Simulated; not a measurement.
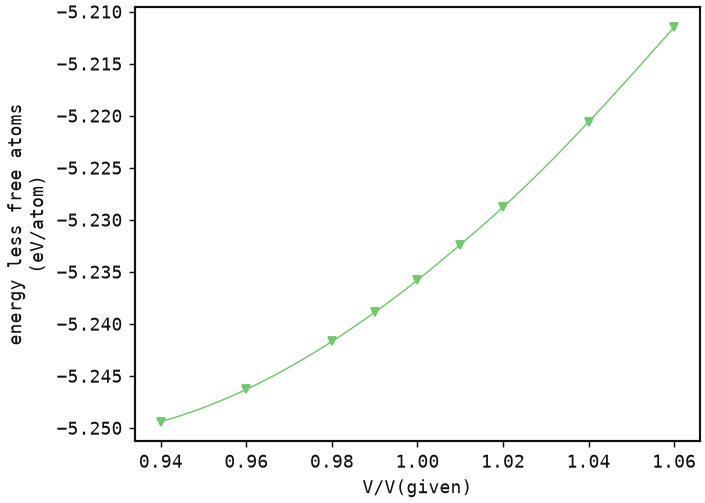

The picture above shows the energy less free atoms against V/V(given) for LiF, space group Fm-3m (No. 225).

Cell as given: a = 2.848 Å, b = 2.848 Å, c = 2.848 Å, α = 60.00°, β = 60.00°, γ = 60.00°; 2 atoms.

Calculation: periodic Kohn-Sham DFT of a crystal at fixed atoms, scaled to the stated factor times the given cell, energy less spherical unpolarised free atoms. Level: LDA.

- method: all-electron LAPW
- relativity: scalar
- k mesh: 10×10×10
- occupations: Fermi–Dirac
- smearing width: 0.03 eV
- basis error target: 0.25 (meV/atom)
- nucleus: Gaussian

V(given) is 8.17 Å³/atom.

The numbers behind the figure:

| V/V(given) | energy less free atoms (eV/atom) |
| --- | --- |
| 0.94 | −5.2494 |
| 0.96 | −5.2463 |
| 0.98 | −5.2417 |
| 0.99 | −5.2389 |
| 1.00 | −5.2358 |
| 1.01 | −5.2324 |
| 1.02 | −5.2288 |
| 1.04 | −5.2206 |
| 1.06 | −5.2115 |

Note: the volumes run don't bracket the minimum of the energy, so any equilibrium value is extrapolated.

Time and hardware: 9 timed runs behind this (inputs of 2 atoms) needed 4.3 to 6 s of wall time each (median 4.3 s), on one thread of Arm Neoverse V2. The hosts were shared with other jobs. The program was a development build.
